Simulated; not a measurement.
## Single-point calculation of HfN (charge −6)

HfN (2 atoms in the cell, total charge −6), computed with DFT, PBEsol, plane waves, PAW, no spin polarisation.

The structure derives from an entry of the Crystallography Open Database. Some settings of this run were made unusual or wrong on purpose.

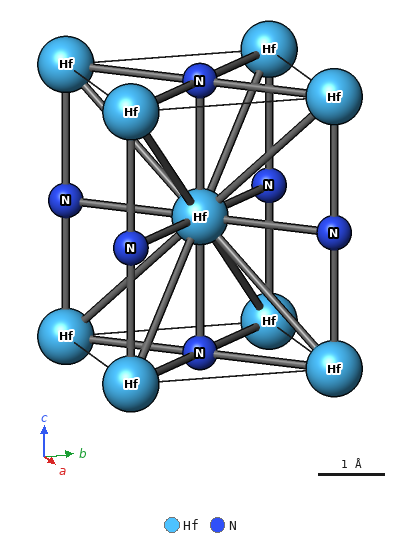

The structure as given in the input (ball-and-stick view of the cell 2 times as large as that of the calculation, set on its symmetry axes, seen slightly off an axis). An atom can appear more than once, as a periodic image.

### The input
```yaml
crystal:
  lattice:
    - [0.0, 2.3070451518, 2.13823697]
    - [2.3070451518, 0.0, 2.13823697]
    - [2.3070451518, 2.3070451518, 0.0]
  atoms:
    - { symbol: Hf, position: [0.0, 0.0, 0.0] }
    - { symbol: "N", position: [0.5, 0.5, 0.5] }
basis:
  ecutwfc: 420
kpoints:
  mp_grid: { grid: [22, 22, 22] }
hamiltonian:
  xc: pbesol
scf:
  occupations: { method: gaussian, width: 0.15 }
  max_iter: 100
output:
  forces: true
  eigenvalues: true
  stress: true
total_charge: -6
```

Command:
```bash
dft run input.yaml --threads 2 --pin off --max-ram 5120MiB --backend cpu --events-out ev --progress --plain --runs-dir out
```

### Log
```
Engine: dft, x86_64-unknown-linux-gnu
Pseudopotentials: kind: paw
Pseudopotential: Hf, paw, valence charge 26, recommended cutoff 420 eV (normal), Hf.paw
Pseudopotential: N, paw, valence charge 5, recommended cutoff 420 eV (normal), N.paw
Functional definition: PBEsol
  exchange = pbesol_x
  correlation = pbesol_c
Crystal: 2 atoms, lattice volume = 22.761 Å³
Basis set: ecut = 420 eV, 459 PW (Γ), exchange–correlation on 48×48×48 points (8 copies of the dense FFT grid, shifted against one another)
Bands: 23, of which v1, the nominal top of the filled ones, is band 19 counted from 1 (18 counted from 0)
Symmetry: 16 space group operations
Space group: I4/mmm (ITA 139), of the structure as read, at distance tolerance 2.8e-5 Å
k-points: 834 of 10648
Non-local potential: Hf, projectors of the file, l = 0: 3, l = 1: 2, l = 2: 2, l = 3: 3
Non-local potential: N, projectors of the file, l = 0: 2, l = 1: 2, l = 2: 1
PAW form: soft (Blöchl's): semilocal exchange-correlation on the pseudo side does not see the compensation charge
PAW frozen core: Hf, regenerated for the run's functional, and the local potential with it (the file was generated under x = pbe(κ = 0.804, μ = 0.2195149727645171), c = pbe(β = 0.06672455060314922))
PAW frozen core: N, regenerated for the run's functional, and the local potential with it (the file was generated under x = pbe(κ = 0.804, μ = 0.2195149727645171), c = pbe(β = 0.06672455060314922))
PAW one-centre angular grid: Hf, 590 points (default); XC on 64 Gauss nodes
PAW one-centre angular grid: N, 110 points (default); XC on 64 Gauss nodes
Initial density: superposition of atomic densities (neutral atoms scaled as one to the charged cell's electrons: chi_scale 0, normalization atom), corrected by the library's trained network
Initial wavefunctions: pseudopotential atomic-orbital guess
Functional: x = pbesol(κ = 0.804, μ = 0.12345679012345678), c = pbesol(β = 0.046)
SCF iter   1: F=—  HF=-16189.773728 eV  |F-HF|=—  |Δ(HF+E_count)|=         —  Δρ=3.49e0  dr2=2.51e3  ethr=1.77e-3  ⟨swp⟩=8.6  Hψ=121945  notcnv=0
preconditioner: auto → Kerker (q_TF=auto, 2.958 Å⁻¹)  [metal: Δε(μ)=0.005 eV  Ē_g=23.402 eV  σ=0.150 eV  W_gap=0.02  n_scr=14 (ndim 8)  ℏωp=46.0 eV  f_vac=0.000  D(μ)=1.19/eV (n_scr^D=14)]
SCF iter   2: F=—  HF=-16428.994862 eV  |F-HF|=—  |Δ(HF+E_count)|=    2.39e2  Δρ=1.25e0  dr2=3.66e2  ethr=1.77e-3  ⟨swp⟩=8.3  Hψ=151069  notcnv=0  defer=292
SCF iter   3: F=—  HF=-15962.304621 eV  |F-HF|=—  |Δ(HF+E_count)|=    4.67e2  Δρ=3.97e-1  dr2=2.11e1  ethr=1.77e-3  ⟨swp⟩=8.7  Hψ=87956  notcnv=0  defer=418
SCF iter   4: F=—  HF=-15826.477340 eV  |F-HF|=—  |Δ(HF+E_count)|=    1.36e2  Δρ=3.86e-1  dr2=2.57e1  ethr=1.77e-3  ⟨swp⟩=8.8  Hψ=108522  notcnv=0  defer=230
SCF iter   5: F=—  HF=-15830.202933 eV  |F-HF|=—  |Δ(HF+E_count)|=    3.73e0  Δρ=2.44e-1  dr2=1.04e1  ethr=1.77e-3  ⟨swp⟩=4.9  Hψ=59454  notcnv=0  defer=289
SCF iter   6: F=—  HF=-15857.672508 eV  |F-HF|=—  |Δ(HF+E_count)|=    2.75e1  Δρ=3.27e-1  dr2=1.56e1  ethr=1.77e-3  ⟨swp⟩=5.9  Hψ=79975  notcnv=0  defer=278
SCF iter   7: F=—  HF=-15827.664672 eV  |F-HF|=—  |Δ(HF+E_count)|=    3.00e1  Δρ=1.60e-1  dr2=3.59e0  ethr=1.77e-3  ⟨swp⟩=4.9  Hψ=76534  notcnv=0  defer=171
SCF iter   8: F=—  HF=-15820.792214 eV  |F-HF|=—  |Δ(HF+E_count)|=    6.87e0  Δρ=4.60e-2  dr2=3.27e-1  ethr=1.77e-3  ⟨swp⟩=4.3  Hψ=71045  notcnv=0  defer=200
SCF iter   9: F=—  HF=-15820.574075 eV  |F-HF|=—  |Δ(HF+E_count)|=   2.18e-1  Δρ=2.48e-2  dr2=1.02e-1  ethr=8.83e-4  ⟨swp⟩=2.1  Hψ=40681  notcnv=0  defer=212
SCF iter  10: F=—  HF=-15820.508352 eV  |F-HF|=—  |Δ(HF+E_count)|=   6.57e-2  Δρ=2.59e-3  dr2=1.92e-3  ethr=2.75e-4  ⟨swp⟩=2.1  Hψ=39269  notcnv=0  defer=214
SCF iter  11: F=—  HF=-15820.505674 eV  |F-HF|=—  |Δ(HF+E_count)|=   2.68e-3  Δρ=1.54e-3  dr2=3.22e-4  ethr=5.18e-6  ⟨swp⟩=2.1  Hψ=34156  notcnv=0  defer=214
SCF iter  12: F=—  HF=-15820.505407 eV  |F-HF|=—  |Δ(HF+E_count)|=   2.66e-4  Δρ=5.29e-5  dr2=3.19e-7  ethr=8.71e-7  ⟨swp⟩=2.0  Hψ=34624  notcnv=0  defer=212
SCF iter  13: F=—  HF=-15820.505408 eV  |F-HF|=—  |Δ(HF+E_count)|=   6.71e-7  Δρ=5.45e-5  dr2=4.09e-7  ethr=2.70e-10  ⟨swp⟩=11.7  Hψ=150484  notcnv=0
SCF iter  14: F=-15820.505408 eV  HF=-15820.505408 eV  |F-HF|=2.27e-8  |Δ(HF+E_count)|=   3.11e-7  Δρ=1.02e-5  dr2=1.45e-8  ethr=2.70e-10  ⟨swp⟩=3.4  Hψ=85862  notcnv=0
SCF 1 converged in 14 iterations: F = -15820.505408 eV  dr2 = 1.45e-8
  greatest PAW one-centre occupation: 0.998 electrons in one spin orbital (limit 2), on the Hf atom at site 0 (counted from 0), in its partial waves of l = 3
```

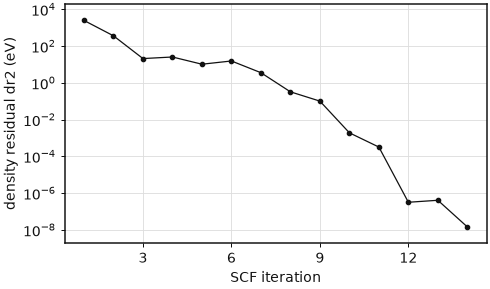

Convergence of the self-consistent field: density residual dr2 against the SCF iteration. The residual falls almost steadily, with no more than small rises.

```
SCF converged after 14 iterations
Free energy (F): -15820.505408 eV
Harris-Foulkes:  -15820.505408 eV  (|F-HF|=2.27e-8)
Internal energy: -15820.488260 eV  (E = F + TS)
E sigma→0 (E₀):  -15820.496834 eV
Entropy (-TS):   -0.017147 eV (-8.574 meV/atom)
Fermi energy:    28.473626 eV
--- Per-component energies (eV) ---
  E_band       = 372.445669
  E_kinetic    = 760.199327
  E_local      = -4720.767164  (includes V_loc(G=0)·N_el)
  E_nonlocal   = -1172.065217
  E_hartree    = 2309.285436
  E_xc         = -446.162555
  E_vxc        = -458.180126  (∫ρ·V_xc dr)
  E_paw        = -6959.823565  (= ΣΔE_a)
  E_vpaw       = 1344.697215  (= ΣTr[D̂ρ^β])
  E_aug_tail   = 0.000112  (compensation charges beyond the density's cutoff)
  E_ewald      = -5592.433826
  E_core_change = 1.279190  (= ΣΔE_core)
  E_smearing   = -0.017147  (= −TS)
  E_closure    = -0.000000  (closes the sum)
  E_deformation_potential = -189.599091  (in the stress; not in F)
  Σ components = -15820.505408   (vs F -15820.505408, Δ=0.00e0)
--- Forces (eV/Å), atoms counted from 1 ---
  atom   1  Hf     0.00000000     0.00000000     0.00000000
  atom   2  N     -0.00000000     0.00000000    -0.00000000
  max |Σ_I F_I| component: 1.42e-29 eV/Å
--- Stress (GPa, compression-positive) ---
     -126.719158       0.000000       0.000000
        0.000000    -126.719158      -0.000000
        0.000000      -0.000000    -167.377518
  P = ⅓ Tr σ = -140.2719 GPa (-1402.719 kbar)
--- Band table (eV; the first three rows and the last of 834) ---
  k-point 0: bands = ["-37.4226", "-5.9970", "-5.7173", "-5.7173", "4.6604", "13.5583", "13.5774", "13.5774", "13.7755", "13.9092", "13.9092", "13.9230", "19.8155", "19.8155", "20.4011", "22.0585", "22.0585", "23.0121", "23.0546", "24.6646", "26.8458", "30.4952", "46.3134"]
  k-point 1: bands = ["-37.4210", "-6.0124", "-5.7371", "-5.7212", "4.7241", "13.5581", "13.5771", "13.5804", "13.7771", "13.9067", "13.9083", "13.9211", "19.5490", "19.6590", "20.2116", "22.1668", "22.1701", "23.0700", "23.2602", "24.8350", "27.0254", "30.6967", "45.2640"]
  k-point 2: bands = ["-37.4163", "-6.0677", "-5.7828", "-5.7326", "4.9096", "13.5517", "13.5815", "13.5894", "13.7819", "13.8992", "13.9036", "13.9175", "18.9072", "19.2725", "19.7769", "22.3536", "22.4570", "23.1601", "23.8614", "25.3074", "27.5215", "31.2744", "43.7313"]
  k-point 833: bands = ["-37.3010", "-7.1186", "-6.2579", "-6.2579", "6.0916", "13.7324", "13.7324", "13.7338", "13.7830", "13.8183", "13.8183", "13.9412", "17.7645", "17.9993", "18.9089", "18.9089", "28.0684", "28.2765", "29.5172", "29.5172", "31.0920", "32.1123", "39.0007"]
```

### What the run reported

| quantity | value |
| --- | --- |
| outcome | converged |
| space group (tolerance 0.01 Å) | I4/mmm (139) |
| electrons treated | 37 |
| free energy | −15820.5054 eV |
| Fermi energy | 28.474 eV |
| gap on the k-point mesh | none (metallic) |
| pressure | −140.27 GPa |
| largest force (length of the vector) | under 0.001 eV/Å |
| hardware | 2 threads of AMD EPYC (Zen 3), 189 GiB of memory available, shared host |
| wall time | 57 s (CPU time 1.9 min) |
| peak memory | 0.65 GiB |

### What went wrong

A setting was made wrong on purpose: a charge that the system can't hold (`total_charge`). So large a charge makes the cell unphysical, and its energy depends on the uniform background. The run converged all the same; its numbers are those of the faulty input and shouldn't be used. The cell is charged and computed with a neutralising background, so its energy and pressure depend on the cell and aren't those of a real crystal.
